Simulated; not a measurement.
NbFeO₄

```
Fe Nb O
1.0
    -0.00483    0.00000    4.61076
     0.00000   -5.57527    0.00000
     4.96375    0.00000    0.00000
Fe Nb O
2 2 8
Direct
  0.50000 0.33130 0.00000
  0.50000 0.66870 0.50000
  0.00000 0.81760 0.00000
  0.00000 0.18240 0.50000
  0.76700 0.88400 0.66900
  0.23300 0.88400 0.33100
  0.23300 0.11600 0.83100
  0.76700 0.11600 0.16900
  0.73800 0.61600 0.16800
  0.26200 0.61600 0.83200
  0.26200 0.38400 0.33200
  0.73800 0.38400 0.66800
```

Space group P2/c; not relaxed (largest force 0.9 eV/Å); computed pressure about 14 GPa in this cell; Hubbard U of 5.37 eV on Fe d and 3 eV on Nb d only; spin-polarised.

These are results of DFT, PAW plane waves, PBE+U, not measurements.

In a PAW calculation such maps are meaningful between the atoms, not at the nuclei.

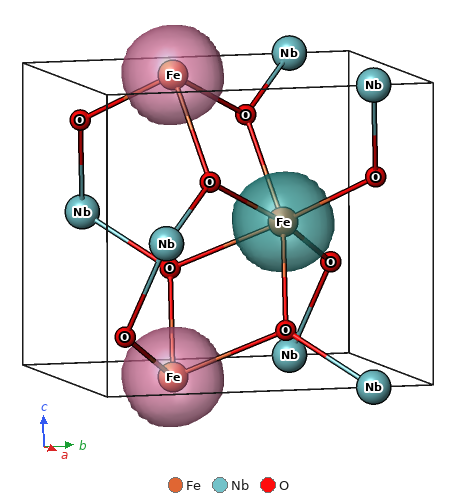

Figure 1. Isosurfaces of the spin density at +0.3 (teal) and −0.3 e/Å³ (pink), seen slightly off an axis. Sticks mark near contacts.

Q: Where is the spin, and how is it ordered?

A: The spin density sits on Fe: +3.9 μB and −3.9 μB in one cell of 12 atoms, with smaller moments on O (±0.09 μB): antiferromagnetic in this solution, which needn't be the ground state, with every nearest magnetic neighbour opposed. The cell of the calculation (12 atoms) carries 0.0 μB of net spin moment.

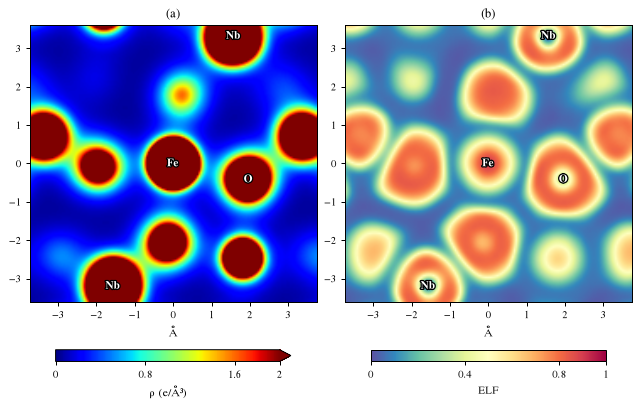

Figure 2. (a) valence electron density; (b) ELF on the (111) plane of the cell of the magnetic structure.

Q: Describe what can be read from this map.

A:
- The section cuts through Fe, Nb and O sites.
- Atoms just off the plane (Fe, 0.5 Å away, Nb, 0.4 Å away and O, 0.4 Å away) can leave unmarked features too.
- Fe–O (2.00 Å): the density is about 0.6 e/Å³ at the midpoint; the ELF peaks at about 0.85 in the valence shell of O, 0.6 Å from its nucleus, and is about 0.20 at the midpoint; no localised pair shows between them.
- Between the atoms the lowest density in this plane is 0.05 e/Å³.
- The features right at Fe and Nb lie inside the PAW spheres, where the map follows smoothed inner orbitals and isn't to be read closely.

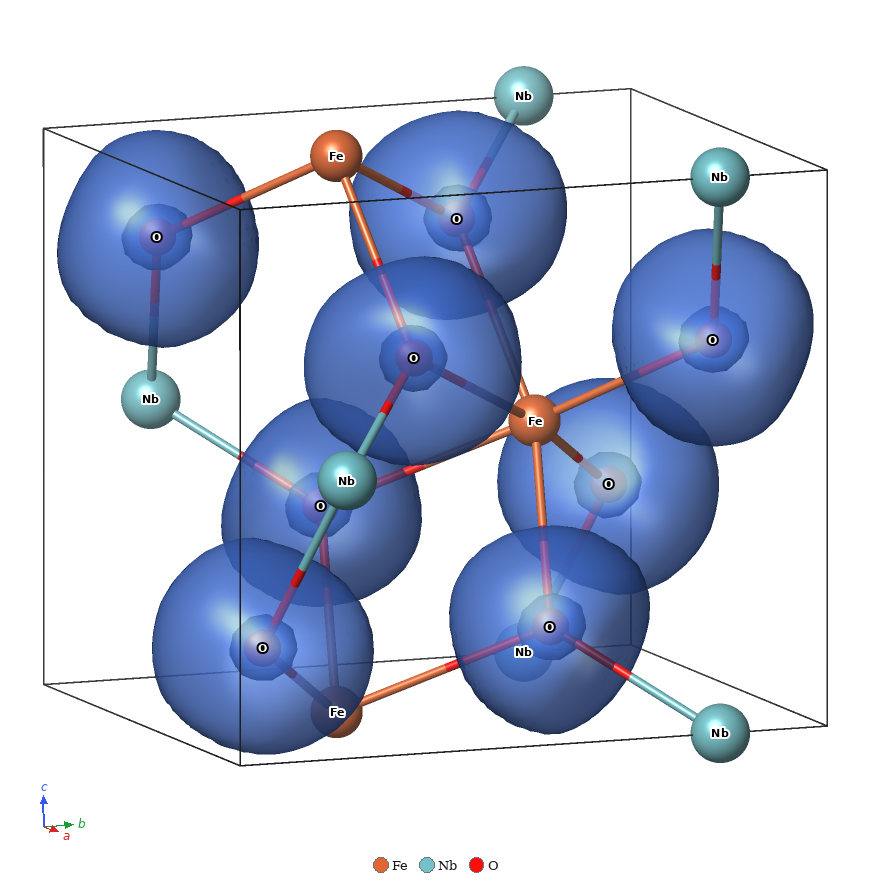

Figure 3. Isosurface of the ELF at 0.6 (blue), seen slightly off an axis. Only the valence region is drawn (cores and ρ < 0.01 e/Å³ removed). Sticks mark near contacts.

Q: What do the ELF domains correspond to?

A: At this value the surface marks out eight regions wrapped around O (the valence shell of each), counted in one cell of 12 atoms. Regions shared between cells count once.


Nb–O (1.85 Å): the ELF peaks at about 0.80 in the valence shell of O, 0.6 Å from its nucleus, and drops to about 0.30 between the two atoms: no localised pair shows between them. Fe–O (1.91 Å): the ELF peaks at about 0.80 in the valence shell of O, 0.6 Å from its nucleus, and is about 0.20 at the midpoint; no shared electron pair shows on this line.

Q: What Bader charges does the calculation give?

A: Electrons move from Fe and Nb towards O. Bader charges: Fe +1.94, Nb +2.84 and O −1.19 e.

Q: Metal or insulator at this level of theory?

A: It is gapped, with a Kohn–Sham gap of 2.7 eV on the k-point mesh, an upper bound to the gap of this method.

The run behind this (12 atoms in its input) took 90 s on 2 threads of Intel Xeon Platinum 8559C (Emerald Rapids). The command was `dft run input.yaml --threads 2 --pin off --max-ram 5120MiB --backend cpu --events-out ev --progress --plain --runs-dir out`. The host was shared with other jobs. The program was a development build.
